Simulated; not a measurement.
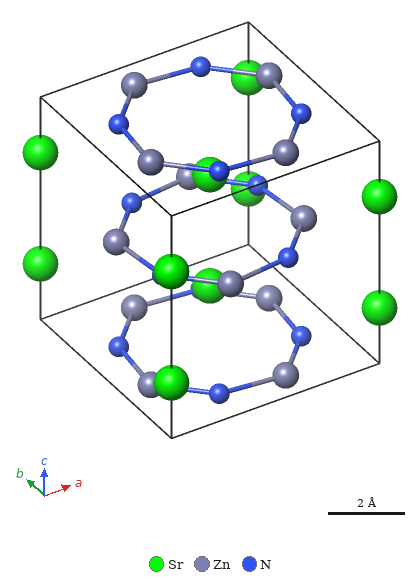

Lattice vibrations of crystalline SrZn2N2, at the zone centre. The picture is a ball-and-stick view of the conventional cell (2 times the calculation's cell), seen from a free direction. Lengths and directions refer to the drawn axes. Only the shorter bonds are drawn.

These are results of DFT PBEsol, scalar-relativistic, plane waves, PAW, not measurements. Settings: plane-wave cutoff 420 eV; k-point mesh 8 × 8 × 8; occupations gaussian; smearing width 0.05 eV; no spin polarisation.

Frequencies are those without the non-analytic (LO–TO) term.

Which optical modes does it have, at what frequencies, and is it stable there?

The calculation's cell holds 10 atoms, so there are 27 optical modes, in 20 levels. The optical modes span 2B₁u + 2A₂u + 3E_g + 3A₂g + 2B₁g + 4E_u + 2A₁g + 2B₂g. Four levels are unstable (imaginary frequency).

| level | symmetry | frequency (cm⁻¹) | activity |
| --- | --- | --- | --- |
| 1 | B₁u | 107i | silent |
| 2 | A₂u | 94i | infrared-active |
| 3 | E_g | 88i | Raman-active |
| 4 | A₂g | 45i | silent |
| 5 | E_g | 63 | Raman-active |
| 6 | B₁g | 69 | Raman-active |
| 7 | E_u | 80 | infrared-active |
| 8 | A₂u | 143 | infrared-active |
| 9 | B₁u | 163 | silent |
| 10 | A₂g | 189 | silent |
| 11 | E_g | 193 | Raman-active |
| 12 | A₁g | 210 | Raman-active |
| 13 | E_u | 228 | infrared-active |
| 14 | B₁g | 319 | Raman-active |
| 15 | B₂g | 343 | Raman-active |
| 16 | E_u | 414 | infrared-active |
| 17 | A₂g | 454 | silent |
| 18 | E_u | 700 | infrared-active |
| 19 | B₂g | 770 | Raman-active |
| 20 | A₁g | 772 | Raman-active |

The modes drawn as arrows (one member of each degenerate set), 6 of the levels:

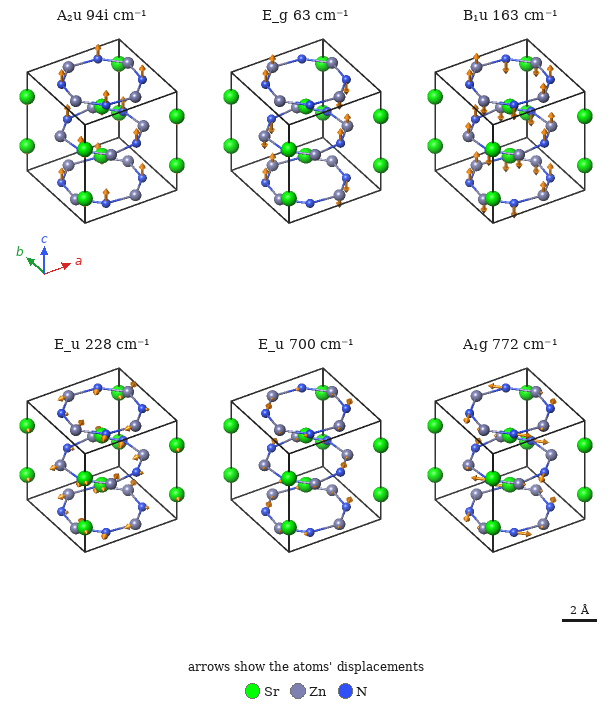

Run time: the PBEsol phonon run behind this took 9.5 min of wall time on 2 threads of Arm Neoverse V1, with a peak memory of 1.2 GiB. Command: `dft run input.yaml --threads 2 --pin off --max-ram 5120MiB --backend cpu --events-out ev --progress --plain --runs-dir out`. The host was shared, so the time is rough. The program was a development build.
